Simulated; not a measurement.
LiInO₂ (space group I4_1/amd, No. 141): the geometry relaxed with DFT PBE, scalar-relativistic, plane waves, PAW.

```yaml
crystal:
  lattice:
    - [4.37140, 0.00000, 0.00000]
    - [0.00000, 4.37140, 0.00000]
    - [0.00000, 0.00000, 9.53176]
  atoms:
    - { symbol: Li, position: [0.00000, 0.00000, 0.00000] }
    - { symbol: Li, position: [0.00000, 0.50000, 0.25000] }
    - { symbol: In, position: [0.50000, 0.00000, 0.25000] }
    - { symbol: In, position: [0.50000, 0.50000, 0.00000] }
    - { symbol: O, position: [0.00000, 0.00000, 0.26868] }
    - { symbol: O, position: [0.50000, 0.00000, 0.01868] }
    - { symbol: O, position: [0.50000, 0.50000, 0.23132] }
    - { symbol: O, position: [0.50000, 0.00000, 0.48132] }
    - { symbol: Li, position: [0.50000, 0.50000, 0.50000] }
    - { symbol: Li, position: [0.50000, 0.00000, 0.75000] }
    - { symbol: In, position: [0.00000, 0.50000, 0.75000] }
    - { symbol: In, position: [0.00000, 0.00000, 0.50000] }
    - { symbol: O, position: [0.50000, 0.50000, 0.76868] }
    - { symbol: O, position: [0.00000, 0.50000, 0.51868] }
    - { symbol: O, position: [0.00000, 0.00000, 0.73132] }
    - { symbol: O, position: [0.00000, 0.50000, 0.98132] }
```

Bonds are taken as In–O below 2.5 Å; Li is left out of the net, as the electropositive filling of the structure. Simplification: prune 0- and 1-connected atoms, fold 2-connected ones into links.

What net does this leave?

The result is a binodal (3,6)-connected, three-periodic net: O is a 3-connected node; In is a 6-connected node, in the ratio 2:1. It is the ant net, known from anatase. It is a single net, without interpenetration.

```csv
node,links,point symbol,coordination sequence
O,3,4²·6,3 13 16 54 42 119 81 210 133 327
In,6,4⁴·6²·8⁸·10,6 8 32 28 84 60 162 106 266 164
```

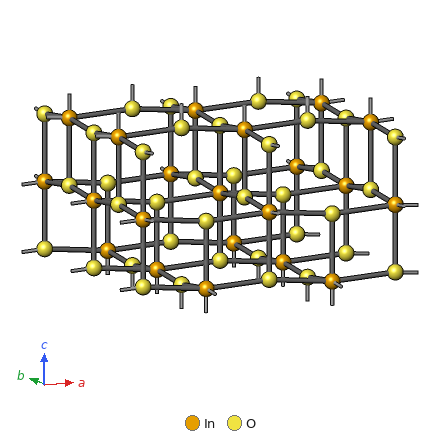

Nodes are coloured by topological kind. Short stubs are edges that leave the cut-out.

Timing: the PBE cell relaxation behind this (8 atoms in its input) needed 6 min on one thread of Intel Xeon at 2.5 GHz (Skylake/Cascade Lake), with a peak memory of 0.59 GiB. Launch command: `dft run input.yaml --threads 1 --pin off --max-ram 2560MiB --backend cpu --events-out ev --progress --plain --runs-dir out`. The host was shared, so the time is rough. The program was a development build.
